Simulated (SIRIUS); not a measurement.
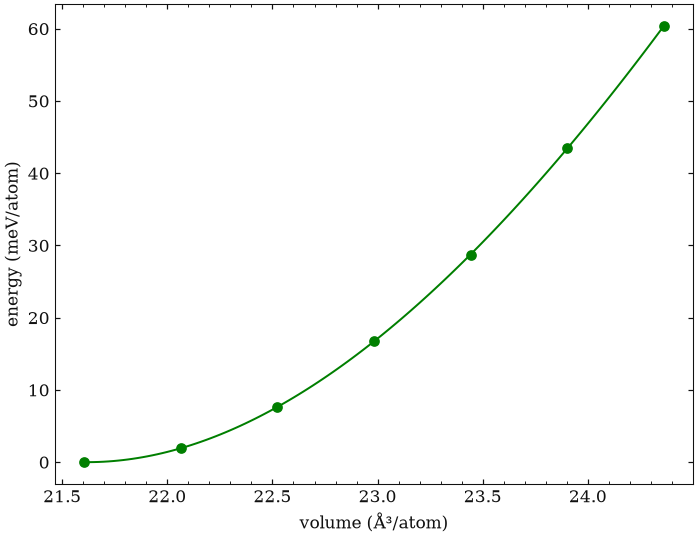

The figure shows the energy against volume for BaZn₂As₂, space group I4/mmm (No. 139).

The given structure:
```cif
data_structure
_symmetry_space_group_name_H-M 'P 1'
_symmetry_Int_Tables_number 1
_cell_length_a 7.4044
_cell_length_b 7.4044
_cell_length_c 7.4044
_cell_angle_alpha 147.793
_cell_angle_beta 147.793
_cell_angle_gamma 46.191
_cell_volume 114.92
loop_
_atom_site_label
_atom_site_type_symbol
_atom_site_fract_x
_atom_site_fract_y
_atom_site_fract_z
_atom_site_occupancy
Ba1 Ba 0.00000 0.00000 0.00000 1
As1 As 0.36139 0.36139 0.00000 1
As2 As 0.63861 0.63861 0.00000 1
Zn1 Zn 0.25000 0.75000 0.50000 1
Zn2 Zn 0.75000 0.25000 0.50000 1
```

Computed with SIRIUS 7.12.0: all-electron LAPW DFT, no spin polarisation; energies at scaled volumes of the given cell, shape and fractions fixed, counted from the fit's minimum, third-order Birch-Murnaghan fit. Level: LDA.

| setting | value |
| --- | --- |
| k mesh | 7×7×7 |
| occupations | Fermi–Dirac |
| smearing width | 0.05 eV |
| potentials | all electron FP LAPW |
| program settings | basis apw+lo standard, gk cutoff 3.64 1/bohr, pw cutoff 20 1/bohr |

This calculation gives: equilibrium volume 21.62 Å³/atom and bulk modulus 70.1 GPa.

Now the level changes from LDA to PBEsol. Predict the effect.

The equilibrium volume rises from 21.62 to 22.38 Å³/atom (+3.5 %) and the bulk modulus falls from 70.1 to 63.3 GPa (−10 %).

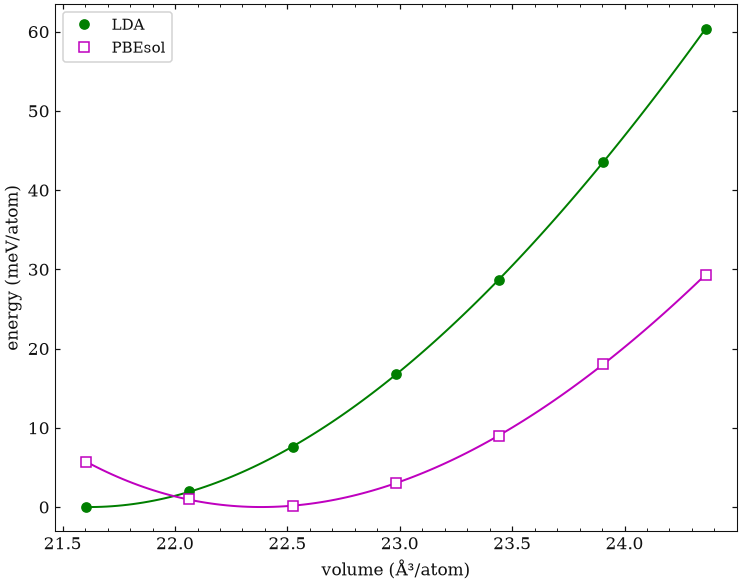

The two results together.

For LDA, limits of the calculation: the fit and the printed pressures don't fully agree, or the minimum lies near the end of the range; shape and atomic fractions are frozen while scaling, which makes layered, chain and framework solids too stiff.

For PBEsol, limits of the calculation: shape and atomic fractions are frozen while scaling, which makes layered, chain and framework solids too stiff.

V0 and the bulk modulus come from third-order Birch–Murnaghan fits.

Wall times with 5 atoms in the input: LDA equation of state, 20 min on 2 threads of Intel Xeon 6975P-C (Granite Rapids); PBEsol equation of state, 49 min on 2 threads of Arm Neoverse V1. This isn't a like-for-like benchmark. The hosts were shared with other jobs.
